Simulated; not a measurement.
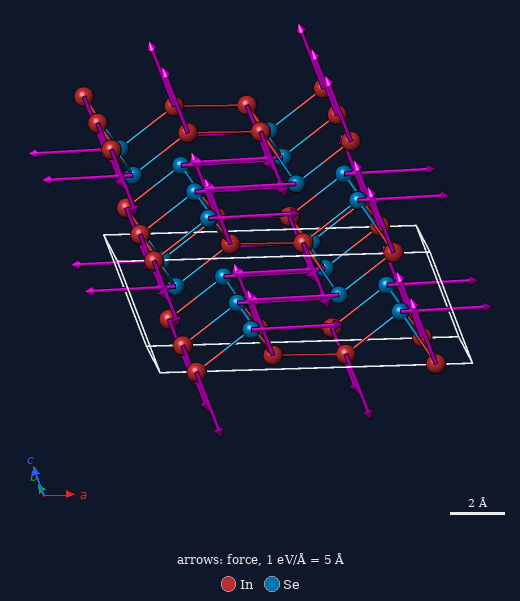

Starting geometry of solid InSe (set up in C2/m) (coarse preliminary run) with the computed forces as purple arrows. Style: ball-and-stick. Shown: the conventional cell (2 times the calculation's cell), repeated 1 × 2 × 2 with one cell outlined, from a free direction. Lengths and directions refer to the drawn axes.

The calculation used DFT PBEsol, scalar-relativistic, plane waves, PAW.

The input:
```yaml
crystal:
  lattice:
    - [5.8679026766, -2.055, 0.0]
    - [5.8679026766, 2.055, 0.0]
    - [-1.5994156962, 0.0, 4.3236564064]
  atoms:
    - { symbol: In, position: [0.884, 0.884, 0.005] }
    - { symbol: In, position: [0.116, 0.116, 0.995] }
    - { symbol: Se, position: [0.66, 0.66, 0.642] }
    - { symbol: Se, position: [0.34, 0.34, 0.358] }
basis:
  ecutwfc: 420
kpoints:
  mp_grid: { grid: [6, 6, 6] }
hamiltonian:
  xc: pbesol
scf:
  occupations: { method: gaussian, width: 0.1 }
output:
  forces: true
  stress: true
  eigenvalues: true
relax:
  adjacent_minimum: "off"
  f_tol: 0.05
  max_steps: 80
  cell: { stress_tol: 0.5 }
```

Launched with:
```bash
dft run input.yaml --threads 1 --pin off --max-ram 2560MiB --backend cpu --events-out ev --progress --plain --runs-dir out
```

**Is this structure relaxed? If not, where do the atoms go?**

It isn't relaxed: the largest force vector, on Se atoms, is 0.70 eV/Å. The atoms end up moving mostly along the starting forces (cosine between the two patterns 0.97). After 2 accepted moves (4 points after the start) the energy has fallen by 96.9 meV per cell of the calculation. The largest force component goes from 0.7 to 0.039 eV/Å. Pressure: −0.15 GPa at the start and 0.08 GPa at the end. The line search rejected the trial step at point 1 of the run, counted from 0. At 1 point the geometry stayed and the basis and grid were re-selected for the new cell (energy shift of 0.4 meV per cell of the calculation at most each time). The largest moves relative to the cell, 0.089 Å, are those of Se3 and Se4. Se3 goes along [−1 0 −1]. Largest moves by element: Se 0.089 Å, In 0.055 Å. The volume changes by −1.9 %, with a 11.736 → 11.760 Å (+0.2 %), b 4.110 → 4.121 Å (+0.3 %), c 4.610 → 4.514 Å (−2.1 %), β 110.3° → 110.8°. Among the contacts that change: In1–Se3 2.580 → 2.661 Å, In1–Se4 2.779 → 2.711 Å, In1–In2 2.739 → 2.787 Å. Among the angles between lasting bonds that change: Se4–In1–Se4 95.4° → 98.9°, In2–Se3–In2 95.4° → 98.9°. The space group stays C2/m (No. 12). Cost: 76 s on 1 thread of Intel(R) Xeon(R) Processor @ 2.70GHz, on a shared host, peak memory 0.55 GiB.
